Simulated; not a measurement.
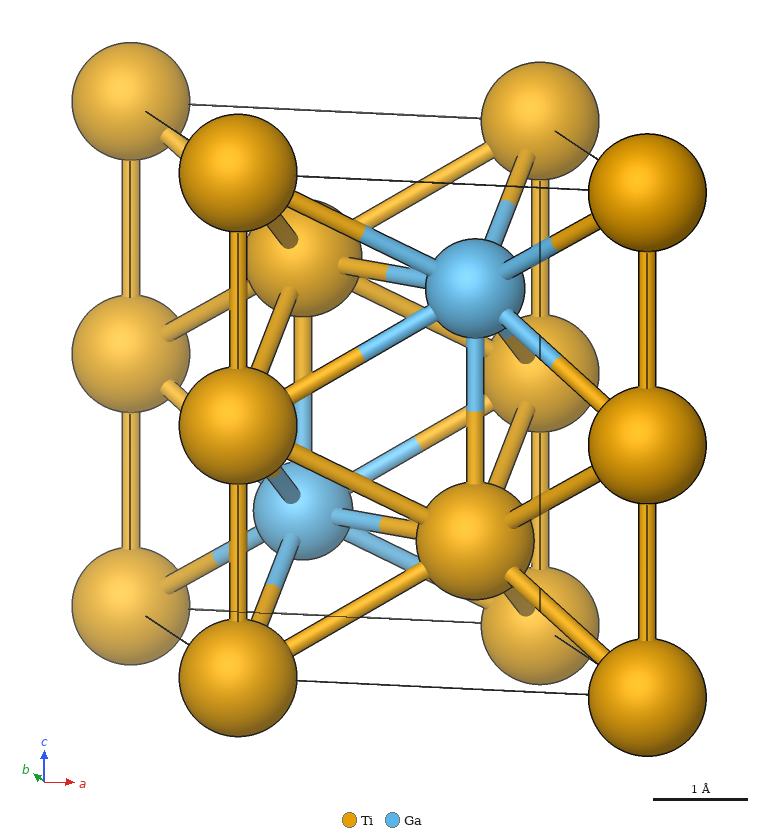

Crystal structure, ball-and-stick style, seen slightly off an axis. The frame is the conventional unit cell; atoms at its boundary are shown with their periodic copies.

Ti2Ga, Ni₂In type, space group P6_3/mmc (No. 194), a = 4.530 Å, b = 4.530 Å, c = 5.470 Å, α = 90.00°, β = 90.00°, γ = 120.00°. The starting point was a structure as deposited in the Crystallography Open Database. Earlier steps of the study may have refined or changed the cell and positions. An electronic-structure calculation with the program was run on it.

This one geometry was computed with an electronic-structure code (DFT, plane waves, PAW) at four levels of theory: r2SCAN, LDA, PBE and PBE with spin-orbit coupling.

**Which level gives the highest pressure at this volume, and what does that say about its equilibrium volume?**

Highest: PBE (0.0 GPa) and PBE with spin-orbit coupling (0.0 GPa), which points to the largest equilibrium volume. Lowest, with the smallest volume: LDA (-9.0 GPa). Levels within 0.5 GPa of each other can't be told apart.

**How does the band gap change with the level of theory?**

All levels give a metal.

**Collect the results in a table.**

| level | cutoff (eV) | k-mesh of the run's cell | gap (eV) | pressure (GPa) |
| --- | --- | --- | --- | --- |
| r2SCAN | 500 | 9×9×8 | metal | -1.9 |
| LDA | 420 | 9×9×8 | metal | -9.0 |
| PBE | 420 | 9×9×8 | metal | 0.0 |
| PBE with spin-orbit coupling | 420 | 9×9×8 | metal | 0.0 |

Gaps are taken on the k-mesh, the band path or extra points of each run.

Wall-clock times with 6 atoms in the input: LDA single point, 98 s; PBE single point, 99 s; r2SCAN single point, 2.6 min; PBE single point with spin-orbit coupling, 5.7 min. They ran on one thread (processor not recorded). Each time covers all that its run computed. The program was a development build.
